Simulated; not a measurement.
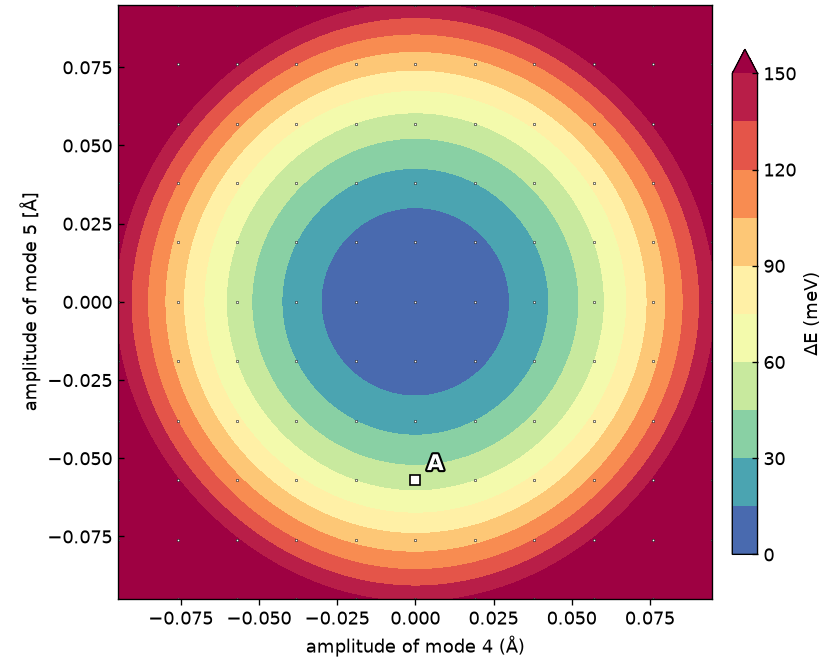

AlN (F-43m, No. 216; 2 atoms in the cell). The energy is mapped over two normal modes frozen in (zone-centre modes of the 2-atom cell of this scan). Coordinates scanned: (1) amplitude of mode 4 (649 cm⁻¹), largest displacement; (2) amplitude of mode 5 (649 cm⁻¹), largest displacement. Nothing is relaxed (the cell and all other modes fixed). The grid has 11 × 11 points; 21 points were computed and 100 follow by symmetry. Points are written as (first, second). Energies: meV per cell, counted from the lowest grid point. Level of theory: DFT PBEsol, scalar-relativistic, plane waves, PAW. Settings: cutoff 520 eV, k-mesh 10×10×10, gaussian smearing 0.05 eV, no spin polarisation.

Drawn: filled contours, dots at the grid points, one colour for all values above the top of the scale, the point A. Between grid points the surface is interpolated.

Is A at rest? If not, where is it pushed?

A, at (0.000 Å, −0.057 Å), is not a stationary point. The computed force is nearly zero along the first coordinate and 1900 meV for each Å towards larger values of the second coordinate.

PAW datasets: the set soft_1.

The run behind this (2 atoms in its input) needed 85 s (wall time) on one thread of Intel Xeon 6975P-C (Granite Rapids). The command was `dft run input.yaml --threads 1 --pin off --max-ram 2048MiB --backend cpu --events-out ev --progress --plain --runs-dir out`. The host was shared with other jobs. The program was a development build.
